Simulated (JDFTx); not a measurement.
## Energy of WO3 along an even scaling of the cell

System: WO3 (4 atoms in the cell).
Method: Kohn-Sham DFT of a periodic cell, PBEsol, PseudoDojo-SR-PBEsol-0.4.1-standard, no spin polarisation (JDFTx 1.7.0 (patched build)).

The 7 runs differ only in the geometry, by an even scaling of the cell at fixed fractional positions. The structure derives from a Materials Project entry.

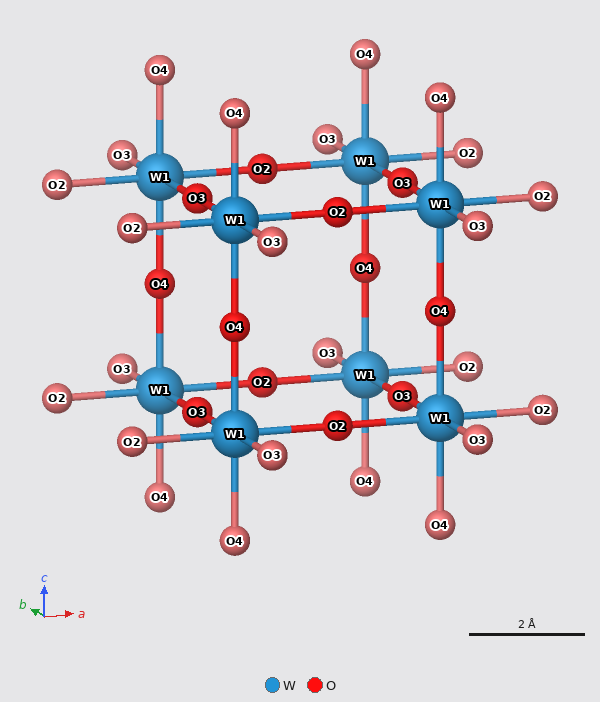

Figure 1. The structure of run 4 (ball-and-stick view of the cell of the calculation, seen slightly off an axis; neighbours outside the cell are drawn fainter; atoms are numbered from 1 in the order of the input). An atom can appear more than once, as a periodic image.

**Input of run 4**
```
lattice \
    7.1926845517     0.0000000000     0.0000000000 \
    0.0000000000     7.1926845517     0.0000000000 \
    0.0000000000     0.0000000000     7.1926845517
coords-type Lattice
ion W      0.0000000000     0.0000000000     0.0000000000 1
ion O      0.5000000000     0.0000000000     0.0000000000 1
ion O      0.0000000000     0.5000000000     0.0000000000 1
ion O      0.0000000000     0.0000000000     0.5000000000 1

ion-species pseudo/W.upf
ion-species pseudo/O.upf
elec-cutoff 42 336
elec-ex-corr gga-PBEsol
kpoint-folding 7 7 7
elec-smearing Fermi 0.0018374661
elec-n-bands 23
electronic-SCF nIterations 100 energyDiffThreshold 1e-09
electronic-minimize nIterations 30 energyDiffThreshold 1e-7
forces-output-coords Cartesian

dump-name run.$VAR
dump End Ecomponents EigStats BandEigs Kpoints Forces Stress
```

Command:
```bash
jdftx -c 1 -i WO3.in -o WO3.out
```

Lattice vectors (Å) and fractional positions of run 4:
```
   3.806205    0.000000    0.000000
   0.000000    3.806205    0.000000
   0.000000    0.000000    3.806205
W   0.000000  0.000000  0.000000
O   0.500000  0.000000  0.000000
O   0.000000  0.500000  0.000000
O   0.000000  0.000000  0.500000
```

Run 6 differs from it as follows:
```diff
-    7.1926845517     0.0000000000     0.0000000000 \
-    0.0000000000     7.1926845517     0.0000000000 \
-    0.0000000000     0.0000000000     7.1926845517
+    7.2873359923     0.0000000000     0.0000000000 \
+    0.0000000000     7.2873359923     0.0000000000 \
+    0.0000000000     0.0000000000     7.2873359923
```

**Results, with one run withheld**

```csv
run,volume per atom (Å³),"free energy per atom, from the lowest run given (meV)",pressure (GPa),gap on the mesh (eV)
1,12.958,30.57,14.76,0.74
2,13.234,10.50,8.49,0.71
3,13.510,0.67,2.86,0.68
4,13.785,0.00,−2.17,0.66
5,14.061,7.54,−6.67,0.63
6,14.337,?,?,?
7,14.612,43.86,−14.30,0.57
```

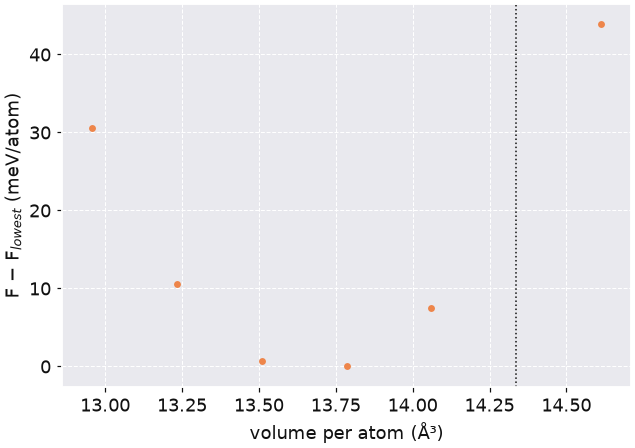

Figure 2. Free energy per atom of the runs given; the dotted line marks run 6.

Estimate the energy of run 6 from the others.

A cubic polynomial in V^(−2/3) (the Birch–Murnaghan form), fitted to the 6 runs given, misses them by under 0.01 meV per atom. With x = V^(−2/3) − 0.17487 Å⁻², it reads F = −0.76041 − 97.159 x + 7.7565e+05 x² + 9.7837e+05 x³ (meV per atom). At run 6 it gives 22.44 meV per atom, and the run itself gives 22.42. The slope of the fit gives a pressure −dF/dV of −10.64 GPa there, and the run prints −10.70 GPa. The two needn't agree exactly: the fit is approximate, and the printed stress carries an error of its own. The fit has its minimum at 13.668 Å³ per atom, where V d²F/dV² gives 247 GPa: the bulk modulus at this level, since symmetry fixes the shape and the positions. The gap on the mesh goes, without turning, from 0.74 eV in run 1 to 0.57 eV in run 7; run 6 has 0.60 eV. These are gaps of this functional on this mesh, which can miss the band edges; they aren't the measured gap.

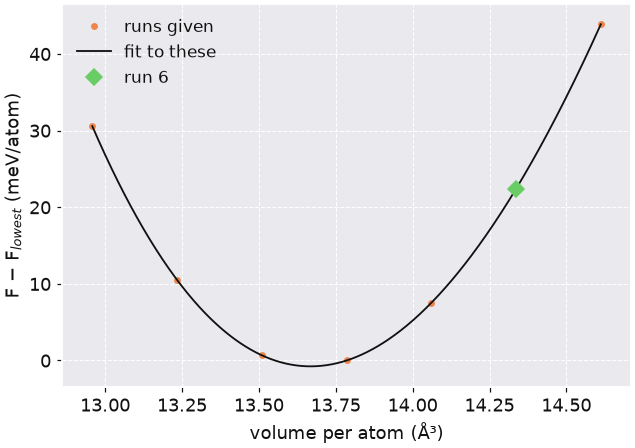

Figure 3. The fit and the withheld run.

**Some lines of the output (run 6)**
```
[...]
unit cell volume = 386.996
     Etot =     -117.1179951072579684
        F =     -117.1180056557723930
	HOMO-LUMO gap: +0.022041
	Optical gap  : +0.057727 at state 0 ( [ +0.000000 +0.000000 +0.000000 ] spin 0 )
```

Notes: Spin–orbit coupling is left out, which matters for W.

Time and hardware: 7 timed runs behind this (PBEsol equation of state; inputs of 4 atoms) needed 2 to 2.7 min of wall time each (median 2.3 min), on one thread of AMD EPYC 7R43 (Zen 3). The hosts were shared, so the times are rough.
